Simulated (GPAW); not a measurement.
System: Cu₂O, space group Pn-3m, 6 atoms in the cell.

```cif
data_structure
_symmetry_space_group_name_H-M 'P 1'
_symmetry_Int_Tables_number 1
_cell_length_a 4.2600
_cell_length_b 4.2600
_cell_length_c 4.2600
_cell_angle_alpha 90.000
_cell_angle_beta 90.000
_cell_angle_gamma 90.000
_cell_volume 77.31
loop_
_atom_site_label
_atom_site_type_symbol
_atom_site_fract_x
_atom_site_fract_y
_atom_site_fract_z
_atom_site_occupancy
Cu1 Cu 0.25000 0.25000 0.25000 1
Cu2 Cu 0.25000 0.75000 0.75000 1
Cu3 Cu 0.75000 0.75000 0.25000 1
Cu4 Cu 0.75000 0.25000 0.75000 1
O1 O 0.00000 0.00000 0.00000 1
O2 O 0.50000 0.50000 0.50000 1
```

Method: PBE, GPAW PAW data sets (gpaw-data 1.2.1), spin-orbit coupling, no magnetisation, 6×6×6 k mesh, 600 eV cutoff (GPAW).

Predict the main features of the band structure. The path is Γ–X–M–Γ–R–X|M–R.

A semiconductor. The gap along this path is 0.46 eV and direct: both edges lie at Γ. The top valence band spans 0.8 eV and the lowest conduction band 1.9 eV. The direct gaps are 0.46 eV at Γ, 2.56 eV at M and 2.66 eV at X.

Spin-orbit coupling was added after a scalar SCF, so levels and gaps hold it while energy, forces, pressure and moments don't. LDA, GGA and most meta-GGA functionals understate gaps. The cell is at 3 GPa in this functional. The cell was derived from a database entry in an earlier step, so it needn't be the measured one.

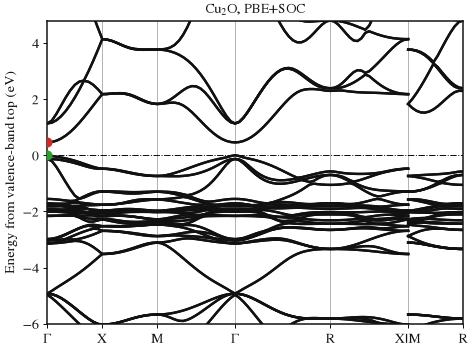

Band structure. Energies are counted from the top of the valence band.

Time and hardware: the PBE band structure behind this (6 atoms in its input) took 2.5 min (wall time) on one thread of Intel Xeon 6975P-C (Granite Rapids). The host was shared with other jobs, which can slow a run.
